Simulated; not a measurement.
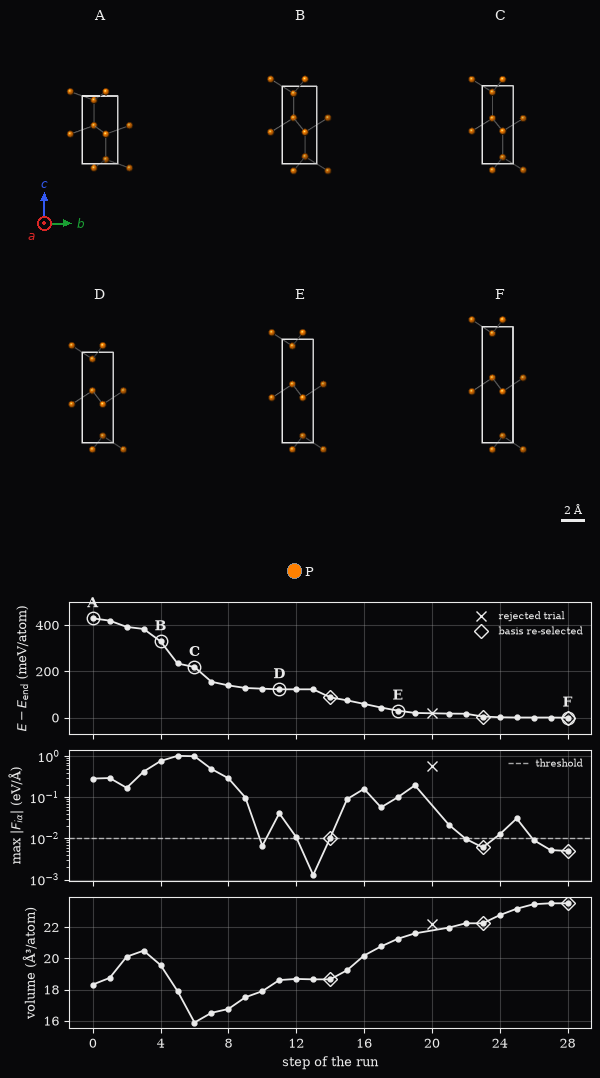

Frames of a relaxation of a crystal of P (a generated structure, set up in P6_3/mmc), marked on the history of the run. A ball-and-stick model of the cell of the calculation, seen along the a axis.

Case: Si → P on all its sites, cell and atoms relaxed.

Theory: DFT LDA, scalar-relativistic, plane waves, PAW.

The input:
```yaml
crystal:
  lattice:
    - [3.7122510246, 0.0, 0.0]
    - [-1.8561255123, 3.2149036925, 0.0]
    - [0.0, 0.0, 6.1407003004]
  atoms:
    - { symbol: P, position: [0.3333333333, 0.6666666667, 0.0630332895] }
    - { symbol: P, position: [0.6666666667, 0.3333333333, 0.5630332895] }
    - { symbol: P, position: [0.3333333333, 0.6666666667, 0.4369667105] }
    - { symbol: P, position: [0.6666666667, 0.3333333333, 0.9369667105] }
basis:
  ecutwfc: 420
kpoints:
  mp_grid: { grid: [12, 12, 8] }
hamiltonian:
  xc: lda
scf:
  occupations: { method: gaussian, width: 0.1 }
output:
  forces: true
  stress: true
  eigenvalues: true
relax:
  adjacent_minimum: "off"
  f_tol: 0.01
  max_steps: 60
  cell: { stress_tol: 0.1 }
```

Command:
```bash
dft run input.yaml --threads 1 --pin off --max-ram 2560MiB --backend cpu --events-out ev --progress --plain --runs-dir out
```

**Describe the path.**

The largest moves relative to the cell, 0.042 Å, are those of P1, P2, P3 and P4. P4 goes along +c. The drawn cell changes as follows: a = b 3.712 → 3.215 Å (−13.4 %), c 6.141 → 10.514 Å (+71.2 %); the volume changes by +28.4 %. Among the contacts that change: P1–P3 2.296 → 4.015 Å, P1–P4 2.279 → 2.233 Å. Bonds break: P1–P3 (2.30 → 4.02 Å), P2–P4 (2.30 → 4.02 Å). Among the angles between lasting bonds that change: P4–P1–P4 109.1° → 92.1°. The space group stays P6_3/mmc (No. 194). After 24 accepted moves (28 points after the start) the energy has fallen by 429 meV per atom. The largest force component goes from 0.29 to 0.005 eV/Å. Pressure: 3.64 GPa at the start and 0.03 GPa at the end. The line search rejected the trial step at point 20 of the run, counted from 0. At 3 points the geometry stayed and the basis and grid were re-selected for the new cell (energy shift of 34.5 meV per atom at most each time). From step 0 to 4: P atoms move most (0.20 Å), volume +6.8 %, energy −99.6 meV per atom. From step 4 to 6: P atoms move most (0.07 Å), volume −18.8 %, energy −111 meV per atom. From step 6 to 11: P atoms move most (0.06 Å), volume +17.1 %, energy −96.1 meV per atom. From step 11 to 18: P atoms move most (0.09 Å), volume +14.2 %, energy −92.2 meV per atom. From step 18 to 28: P atoms move most (0.07 Å), volume +10.7 %, energy −30.4 meV per atom.

Timing: the LDA cell relaxation behind this (4 atoms in its input) took 5.6 min (wall time) on one thread of Intel Xeon at 2.5 GHz (Skylake/Cascade Lake), with a peak memory of 0.42 GiB. The host was shared with other jobs. The program was a development build.
